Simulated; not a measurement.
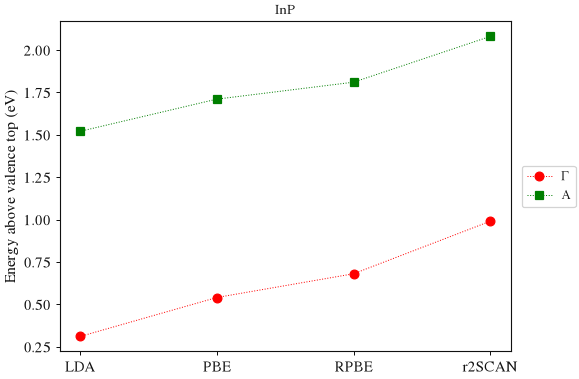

Lowest conduction level at each named k point, counted from the valence-band top at Γ, by several methods on one cell of wurtzite InP, space group P6_3mc (No. 186), 4 atoms in the cell, volume scaled by a factor 1.02; a = 4.196 Å, c = 6.885 Å (hexagonal axes). All runs are without spin-orbit coupling and carry no moments.

Question: Does r2SCAN shift these levels rigidly from PBE?

Answer: The shifts are +0.45 eV at Γ and +0.37 eV at A: a spread of 0.08 eV on a mean of 0.41 eV, so one shift describes them only roughly.

Question: How do the methods rank at Γ?

Answer: From low to high: LDA 0.31, PBE 0.54, RPBE 0.68, r2SCAN 0.99 eV.

Question: Do the methods agree on which of these conduction levels is lowest?

Answer: Yes: all put it at Γ.

| method | program | Γ (eV) | A (eV) |
| --- | --- | --- | --- |
| LDA | unnamed code | 0.31 | 1.52 |
| PBE | unnamed code | 0.54 | 1.71 |
| RPBE | unnamed code | 0.68 | 1.81 |
| r2SCAN | unnamed code | 0.99 | 2.08 |

Settings. LDA: built-in PAW, 7×7×4 k mesh, 420 eV cutoff, Fermi-Dirac smearing of 0.05 eV. PBE: built-in PAW, 7×7×4 k mesh, 420 eV cutoff, Fermi-Dirac smearing of 0.05 eV. RPBE: built-in PAW, 7×7×4 k mesh, 420 eV cutoff, Fermi-Dirac smearing of 0.05 eV. r2SCAN: built-in PAW, 7×7×4 k mesh, 500 eV cutoff, Fermi-Dirac smearing of 0.05 eV.

These are four of the 6 methods that were run on this cell. Runs that lie over 0.07 eV from the median of the programs for their method weren't drawn. Spin-orbit coupling is left out, which matters for In. LDA, GGA and most meta-GGA functionals understate gaps. The usual form of InP is zincblende. LDA, RPBE and r2SCAN: the PAW data sets were made with another functional.

Wall time of the runs with 4 atoms in the input: RPBE single point, 3.9 s on 2 threads; LDA single point, 4.1 s on one thread; r2SCAN single point, 6.9 s on one thread; PBE single point, 8.3 s on one thread. They ran on Arm Neoverse V1 or Intel Xeon at 2.3 GHz. Launch command of the longest: `dft run input.yaml --threads 1 --pin off --max-ram 3584MiB --backend cpu --events-out ev --progress --plain --runs-dir out`. The times give a sense of scale, and aren't a controlled comparison. The hosts were shared with other jobs. The program was a development build.
